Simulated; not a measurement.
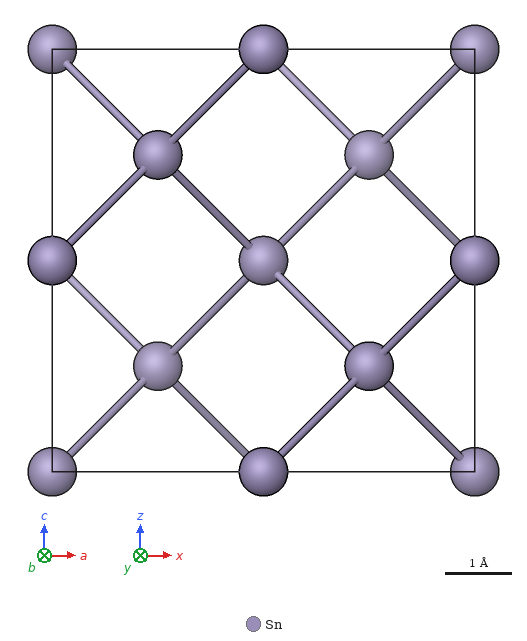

A scan of a crystal of Sn (Fd-3m): the cell is strained equally along x and y and separately along z, with the atoms kept at their fractional coordinates. x, y and z are the Cartesian axes of the input. The picture shows the reference cell. Style: ball-and-stick. Shown: the conventional cell (4 times the calculation's cell), along the b axis. Lengths and directions refer to the drawn axes.

These are results of DFT PBEsol, scalar-relativistic, plane waves, PAW, not measurements. (plane-wave cutoff 420 eV; k-point mesh 12 × 12 × 12; occupations gaussian; smearing width 0.15 eV; no spin polarisation). Energies (free energies at the smearing named) are counted from the cell as listed in its source, which wasn't relaxed.

```
CELL_PARAMETERS angstrom
0.00000 3.24560 3.24560
3.24560 0.00000 3.24560
3.24560 3.24560 0.00000
ATOMIC_POSITIONS crystal
Sn 0.50000 0.50000 0.50000
Sn 0.75000 0.75000 0.75000
```

Question: Predict the energy profile on a grid with rows −0.080, −0.040, 0.000, 0.040, 0.080 and columns −0.080, −0.040, 0.000, 0.040, 0.080 (strain along x and y; strain along z).

Answer: Rows: strain along x and y; columns: strain along z; values in meV/atom.

|  | −0.080 | −0.040 | 0.000 | 0.040 | 0.080 |
| --- | --- | --- | --- | --- | --- |
| −0.080 | 436 | 300 | 206 | 148 | 121 |
| −0.040 | 191 | 107 | 56 | 33 | 34 |
| 0.000 | 66 | 20 | 0 | 2 | 24 |
| 0.040 | 28 | 11 | 14 | 35 | 71 |
| 0.080 | 55 | 60 | 79 | 113 | 159 |

In pairs of (strain along x and y; strain along z): the lowest computed point lies at (0.000, 0.000) (0 meV/atom), the highest at (−0.080, −0.080) (436 meV/atom). The valley is tilted: raising the in-plane strain is made harder by raising the strain along z. Over the ranges scanned the energy rises more along the first axis, the in-plane strain. The pressure runs from −5.2 GPa at (0.080, 0.080) to 21.9 GPa at (−0.080, −0.080).

As a map, interpolated between the computed points (dots):

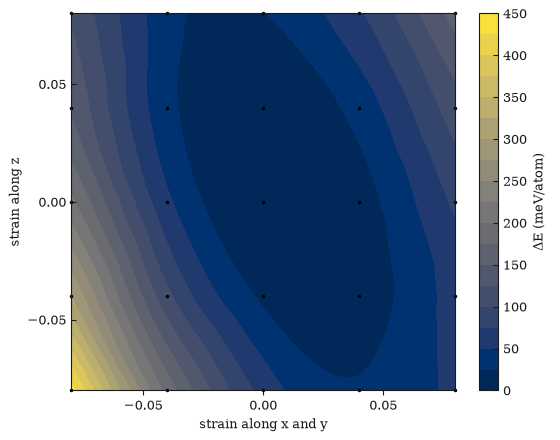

Time and hardware: 25 of the runs behind this (PBEsol single point; inputs of 2 atoms) needed 3.2 to 19 s of wall time each (median 10 s), on one thread of Arm Neoverse V1 or Intel Xeon at 2.7 GHz. Launch command: `dft run input.yaml --threads 1 --pin off --max-ram 2560MiB --backend cpu --events-out ev --progress --plain --runs-dir out`. The hosts were shared, so the times are rough. The program was a development build.
